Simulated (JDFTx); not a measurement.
## Field calculation, with input and output: Sn

The run: field calculation of Sn (slab, 4 atoms in the cell). Method and program: Kohn-Sham DFT of a periodic cell, revPBE, PseudoDojo-SR-PBE-0.5-standard, no spin polarisation (JDFTx 1.7.0 (patched build)).

The structure derives from an entry of the Crystallography Open Database.

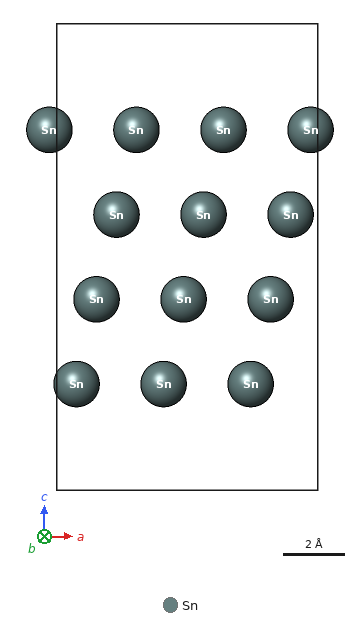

**Figure 1.** The structure (spheres-only view of the 3 × 1 repeat of the cell, with the vacuum cut short, along the b axis). An atom can appear more than once, as a periodic image.

## Input
```
lattice \
    6.0121636655    -3.0060818327     0.0000000000 \
    0.0000000000     6.2764801729     0.0000000000 \
    0.0000000000     0.0000000000    44.1791446128
coords-type Lattice
ion Sn     0.2293872503     0.4587745005     0.3208062551 0
ion Sn     0.4587745005     0.9175490010     0.4402687517 0
ion Sn     0.6881617508     0.3763235016     0.5597312483 1
ion Sn     0.9175490010     0.8350980021     0.6791937449 1

ion-species pseudo/Sn.upf
elec-cutoff 36
elec-ex-corr gga-x-pbe-r gga-c-pbe
kpoint-folding 4 4 1
elec-smearing Fermi 0.0018374661
elec-n-bands 37
electronic-SCF nIterations 100 energyDiffThreshold 1e-08
electronic-minimize nIterations 30 energyDiffThreshold 1e-7
coulomb-interaction Slab 001
coulomb-truncation-embed 0.000000 0.000000 0.500000
electric-field 0 0 0.00388938
converge-empty-states yes
forces-output-coords Cartesian

dump-name run.$VAR
dump End Ecomponents EigStats BandEigs Kpoints Forces Dipole
```

Machine: 1 thread of Arm Neoverse V1, 24 GiB of memory available, shared host.

Run as:
```bash
jdftx -c 1 -i Sn.in -o Sn.out
```

## What the program printed
```
*************** JDFTx 1.7.0 (patched build) ***************

Input parsed successfully to the following command list (including defaults):
[... the input with its defaults ...]

---------- Setting up symmetries ----------

Found 8 point-group symmetries of the bravais lattice
Found 2 space-group symmetries with basis
reduced to 2 space-group symmetries with electric field
Applied RMS atom displacement 2.12562e-10 bohrs to make symmetries exact.

---------- Initializing the Grid ----------
R =
[      6.01216     -3.00608            0  ]
[            0      6.27648            0  ]
[            0            0      44.1791  ]
unit cell volume = 1667.11
G =
[    1.04508   0.500534         -0  ]
[          0    1.00107          0  ]
[          0         -0   0.142221  ]
Minimum fftbox size, Smin = [  36  40  240  ]
Chosen fftbox size, S = [  40  40  240  ]

---------- Exchange Correlation functional ----------
Initialized LibXC exchange functional 'Revised PBE from Zhang & Yang'
Initialized LibXC correlation functional 'Perdew, Burke & Ernzerhof'

---------- Setting up pseudopotentials ----------
Width of ionic core gaussian charges (only for fluid interactions / plotting) set to 0

Reading pseudopotential file 'pseudo/Sn.upf':
  'Sn' pseudopotential, 'PBE' functional
  Generated using ONCVPSP code by D. R. Hamann
  14 valence electrons, 3 orbitals, 6 projectors, 1001 radial grid points, with lMax = 2
    4D    l: 2   occupation: 10.0   eigenvalue: -0.949566
    5S    l: 0   occupation:  2.0   eigenvalue: -0.387678
    5P    l: 1   occupation:  2.0   eigenvalue: -0.135764
  Core radius for overlap checks: 2.33 bohrs.

Initialized 1 species with 4 total atoms.

Folded 1 k-points by 4x4x1 to 16 k-points.

---------- Setting up k-points, bands, fillings ----------
Adding inversion symmetry to k-mesh for non-inversion-symmetric unit cell.
Reduced to 7 k-points under symmetry.
Computing the number of bands and number of electrons
Calculating initial fillings.
nElectrons:  56.000000   nBands: 37   nStates: 7

----- Setting up reduced wavefunction bases (one per k-point) -----
average nbasis = 17203.312 , ideal nbasis = 17199.349

---------- Setting up coulomb interaction ----------
Setting up double-sized grid for truncated Coulomb potentials:
R =
[      6.01216     -3.00608            0  ]
[            0      6.27648            0  ]
[            0            0      88.3583  ]
unit cell volume = 3334.22
G =
[    1.04508   0.500534         -0  ]
[          0    1.00107          0  ]
[          0         -0  0.0711103  ]
Chosen fftbox size, S = [  40  40  480  ]
Integer grid location selected as the embedding center:
   Grid: [  0  0  120  ]
   Lattice: [  0  0  0.5  ]
   Cartesian: [  0  0  22.0896  ]
Constructing Wigner-Seitz cell: 8 faces (6 quadrilaterals, 2 hexagons)
Range-separation parameter for embedded mesh potentials due to point charges: 0.541269 bohrs.
Initialized slab truncation along lattice direction 001

---------- Setting up 2D ewald sum ----------
Optimum gaussian width for ewald sums = 3.664596 bohr.
Real space sums over 255 unit cells with max indices [  8  7  0  ]
Reciprocal space sums over 81 terms with max indices [  4  4  0  ]

---------- Allocating electronic variables ----------
Initializing wave functions:  linear combination of atomic orbitals
Note: number of bands (37) exceeds available atomic orbitals (36)
Sn pseudo-atom occupations:   s ( 2 )  p ( 2 )  d ( 10 )
	FillingsUpdate:  mu: +0.365504422  nElectrons: 56.000000
LCAOMinimize: Iter:   0  F: -269.8757428583442675  |grad|_K:  9.467e-02  alpha:  1.000e+00
LCAOMinimize: 	Step increased F by 2.810813e+01, reducing alpha to 1.706214e-02.
	FillingsUpdate:  mu: -0.225840594  nElectrons: 56.000000
LCAOMinimize: Iter:   1  F: -270.6310101240267727  |grad|_K:  1.810e-02  alpha:  1.706e-02  linmin: -1.903e-01  cgtest:  1.148e+00
[... 21 lines of inner loops ...]
LCAOMinimize: 	Predicted alpha/alphaT>3.000000, increasing alphaT to 9.655591e-02.
	FillingsUpdate:  mu: -0.187340337  nElectrons: 56.000000
LCAOMinimize: Iter:  10  F: -270.6706375029458513  |grad|_K:  1.236e-05  alpha:  1.898e-01  linmin:  1.521e-04  cgtest: -5.832e-03
LCAOMinimize: Converged (|Delta F|<1.000000e-06 for 2 iters).

-------- Electronic minimization -----------
Will mix electronic density at each iteration.
	FillingsUpdate:  mu: -0.187340337  nElectrons: 56.000000
	FillingsUpdate:  mu: -0.200607824  nElectrons: 56.000000
SCF: Cycle:  0   F: -270.731492222973657   dF: -6.085e-02   |Residual|: 3.635e-02   |deigs|: 5.297e-02
	FillingsUpdate:  mu: -0.200110538  nElectrons: 56.000000
SCF: Cycle:  1   F: -270.741407164015754   dF: -9.915e-03   |Residual|: 2.215e-02   |deigs|: 3.525e-03
	FillingsUpdate:  mu: -0.197925985  nElectrons: 56.000000
SCF: Cycle:  2   F: -270.748020195992410   dF: -6.613e-03   |Residual|: 8.908e-03   |deigs|: 2.107e-03
	FillingsUpdate:  mu: -0.195710474  nElectrons: 56.000000
SCF: Cycle:  3   F: -270.749111760098515   dF: -1.092e-03   |Residual|: 6.008e-03   |deigs|: 2.542e-03
	FillingsUpdate:  mu: -0.192746036  nElectrons: 56.000000
SCF: Cycle:  4   F: -270.749794641156655   dF: -6.829e-04   |Residual|: 4.752e-03   |deigs|: 3.359e-03
	FillingsUpdate:  mu: -0.189084609  nElectrons: 56.000000
SCF: Cycle:  5   F: -270.750048883319550   dF: -2.542e-04   |Residual|: 3.443e-03   |deigs|: 4.119e-03
	FillingsUpdate:  mu: -0.185750940  nElectrons: 56.000000
SCF: Cycle:  6   F: -270.750193994773724   dF: -1.451e-04   |Residual|: 2.549e-03   |deigs|: 3.254e-03
	FillingsUpdate:  mu: -0.180938221  nElectrons: 56.000000
SCF: Cycle:  7   F: -270.750210332871063   dF: -1.634e-05   |Residual|: 2.000e-03   |deigs|: 4.826e-03
	FillingsUpdate:  mu: -0.176124092  nElectrons: 56.000000
SCF: Cycle:  8   F: -270.750211472403578   dF: -1.140e-06   |Residual|: 1.871e-03   |deigs|: 4.988e-03
	FillingsUpdate:  mu: -0.167417745  nElectrons: 56.000000
SCF: Cycle:  9   F: -270.750248793252979   dF: -3.732e-05   |Residual|: 1.503e-03   |deigs|: 8.680e-03
	FillingsUpdate:  mu: -0.160869891  nElectrons: 56.000000
SCF: Cycle: 10   F: -270.750269074090170   dF: -2.028e-05   |Residual|: 1.196e-03   |deigs|: 6.517e-03
	FillingsUpdate:  mu: -0.154028822  nElectrons: 56.000000
SCF: Cycle: 11   F: -270.750280956420283   dF: -1.188e-05   |Residual|: 6.824e-04   |deigs|: 6.899e-03
	FillingsUpdate:  mu: -0.153393967  nElectrons: 56.000000
SCF: Cycle: 12   F: -270.750279315519833   dF: +1.641e-06   |Residual|: 4.571e-04   |deigs|: 6.284e-04
	FillingsUpdate:  mu: -0.152944002  nElectrons: 56.000000
SCF: Cycle: 13   F: -270.750277847124096   dF: +1.468e-06   |Residual|: 3.789e-04   |deigs|: 4.516e-04
	FillingsUpdate:  mu: -0.152948982  nElectrons: 56.000000
SCF: Cycle: 14   F: -270.750276936829096   dF: +9.103e-07   |Residual|: 3.186e-04   |deigs|: 1.518e-04
	FillingsUpdate:  mu: -0.152764528  nElectrons: 56.000000
SCF: Cycle: 15   F: -270.750277179488990   dF: -2.427e-07   |Residual|: 2.693e-04   |deigs|: 1.857e-04
	FillingsUpdate:  mu: -0.151629965  nElectrons: 56.000000
SCF: Cycle: 16   F: -270.750280391877709   dF: -3.212e-06   |Residual|: 2.133e-04   |deigs|: 1.233e-03
	FillingsUpdate:  mu: -0.151621736  nElectrons: 56.000000
SCF: Cycle: 17   F: -270.750283459056106   dF: -3.067e-06   |Residual|: 1.477e-04   |deigs|: 1.467e-04
	FillingsUpdate:  mu: -0.151437142  nElectrons: 56.000000
SCF: Cycle: 18   F: -270.750284687256965   dF: -1.228e-06   |Residual|: 9.186e-05   |deigs|: 2.357e-04
	FillingsUpdate:  mu: -0.151246057  nElectrons: 56.000000
SCF: Cycle: 19   F: -270.750284942939288   dF: -2.557e-07   |Residual|: 3.818e-05   |deigs|: 2.434e-04
	FillingsUpdate:  mu: -0.151287567  nElectrons: 56.000000
SCF: Cycle: 20   F: -270.750285003576153   dF: -6.064e-08   |Residual|: 1.960e-05   |deigs|: 1.305e-04
	FillingsUpdate:  mu: -0.151268480  nElectrons: 56.000000
SCF: Cycle: 21   F: -270.750285020019362   dF: -1.644e-08   |Residual|: 9.680e-06   |deigs|: 1.916e-04
	FillingsUpdate:  mu: -0.151275048  nElectrons: 56.000000
SCF: Cycle: 22   F: -270.750285021497916   dF: -1.479e-09   |Residual|: 3.617e-06   |deigs|: 5.984e-05
	FillingsUpdate:  mu: -0.151265117  nElectrons: 56.000000
SCF: Cycle: 23   F: -270.750285021766047   dF: -2.681e-10   |Residual|: 1.826e-06   |deigs|: 5.989e-05
SCF: Converged (|Delta E|<1.000000e-08 for 2 iters).

Setting wave functions to eigenvectors of Hamiltonian
Converging empty states (this may take a while): |deigs|: 8.163e-05

# Ionic positions in lattice coordinates:
ion Sn   0.229387250250000   0.458774500500000   0.320806255100000 0
ion Sn   0.458774500500000   0.917549001000000   0.440268751700000 0
ion Sn   0.688161750800000   0.376323501600000   0.559731248300000 1
ion Sn   0.917549001050000   0.835098002100000   0.679193744900000 1

# Forces in Cartesian coordinates:
force Sn   0.000000000000000  -0.002550992860221   0.005489479855634 0
force Sn   0.000000000000000  -0.000731914260697  -0.012623797111444 0
force Sn   0.000000000000000   0.000737856979751   0.012632255531850 1
force Sn   0.000000000000000   0.002530979084230  -0.005487171435229 1

# Energy components:
   Eewald =    -1972.8040448178239785
Eexternal =       -0.0010159938539734
       EH =    -1738.2106602829167059
     Eloc =     3385.5140561146849905
      Enl =      -89.5581766528381138
      Exc =      -88.1874670337147109
 Exc_core =       44.5801453841925408
       KE =      187.9172971703947610
-------------------------------------
     Etot =     -270.7498661118750647
       TS =        0.0004189098909928
-------------------------------------
        F =     -270.7502850217660466

IonicMinimize: Iter:   0  F: -270.750285021766047  |grad|_K:  5.725e-03
IonicMinimize: None of the convergence criteria satisfied after 0 iterations.

#--- Lowdin population analysis ---
# oxidation-state Sn +0.048 +0.020 +0.024 +0.020

Dumping 'run.eigStats' ...
	eMin: -0.948877 at state 2 ( [ +0.000000 +0.500000 +0.000000 ] spin 0 )
	HOMO: -0.157253 at state 4 ( [ +0.250000 +0.250000 +0.000000 ] spin 0 )
	mu  : -0.151254
	LUMO: -0.148382 at state 2 ( [ +0.000000 +0.500000 +0.000000 ] spin 0 )
	eMax: +0.113125 at state 0 ( [ +0.000000 +0.000000 +0.000000 ] spin 0 )
	HOMO-LUMO gap: +0.008871
	Optical gap  : +0.029209 at state 6 ( [ +0.500000 +0.250000 +0.000000 ] spin 0 )
Done!
```

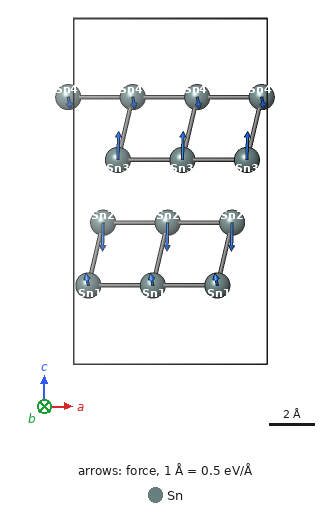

**Figure 2.** Forces on the atoms as blue arrows (ball-and-stick view of the 3 × 1 repeat of the cell, with the vacuum cut short, along the b axis; atoms are numbered from 1 in the order of the input). The largest act on Sn2, Sn3 (0.65 eV/Å); Sn1, Sn4 (0.31 eV/Å). 

## Key numbers

- outcome: converged
- electrons treated: 56
- free energy: −7367.4906 eV
- Fermi energy: −4.116 eV
- gap on the k-point mesh: none (metallic)
- largest force (length of the vector): 0.651 eV/Å
- dipole moment: 0.66 D
- wall time: 7.5 min
- peak memory: 0.29 GiB

## Notes

Points of doubt noted for this run: coarse mesh; forces on coarse density grid; slab dipole by some per cent. The k-point mesh may be coarse for a cell of this size, so the results may not be converged.
